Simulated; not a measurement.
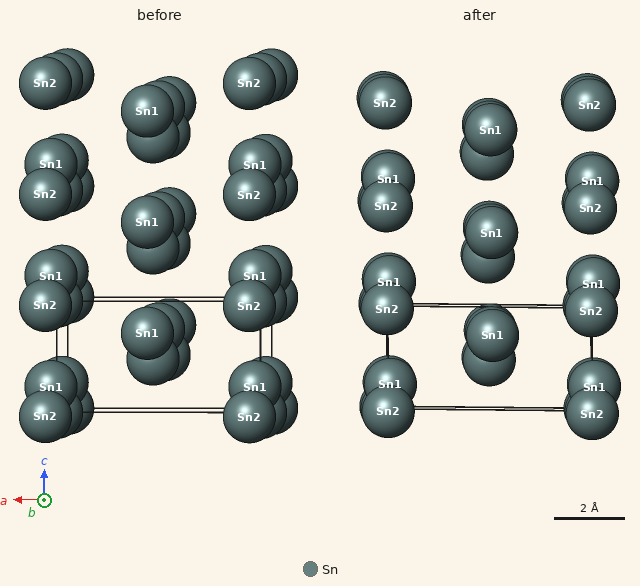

Left: a symmetric starting cell of Sn. Right: the same structure after one change, at the same scale. Style: spheres-only. Shown: the conventional cell (2 times the calculation's cell), repeated 1 × 2 × 3 with one cell outlined, from a free direction. Lengths and directions refer to the drawn axes.

Method: DFT PBE, scalar-relativistic, plane waves, PAW. Set-up: plane-wave cutoff 420 eV; k-point mesh 14 × 14 × 10; occupations gaussian; smearing width 0.1 eV; no spin polarisation.

> What distinguishes the right structure from the left one?

The cell is strained by +6.4 % along [1 −1 0], −5.1 % along [1 1 1], −7.9 % roughly along [−1 −1 3] (volume −7.0 %) and atoms are displaced by 0.06 Å relative to the cell: Sn2 0.06 Å along [1 −1 0]. No relaxation follows. The starting cell wasn't computed here and needn't be at equilibrium, so the pressure needn't be due to the change alone.

> How do the computed properties respond?

The pressure is 7.0 GPa (not all of it need come from the change, since the unchanged cell can be under pressure at this level too). The principal stresses (compression positive) are 11.5 GPa roughly along c, 6.5 GPa along [1 1 1], 3.0 GPa along [1 −1 0]. The largest forces, 0.47 eV/Å, act on Sn1 and Sn2; on Sn2 it points along [−1 1 0]. The forces point straight back along the displacements (cosine −1.00). Some distances before and after: Sn–Sn 3.199 → 2.962 Å, Sn–Sn 3.047 → 2.946 to 3.154 Å. The space group (tolerance 0.01 Å) goes from I4_1/amd (No. 141) to C2/c (No. 15).

Cost: the PBE single point behind this (2 atoms in its input) took 45 s of wall time on one thread (processor not recorded). Command: `dft run input.yaml --threads 1 --pin off --max-ram 1331MiB --backend cpu --events-out ev --progress --plain --runs-dir out`. The program was a development build.
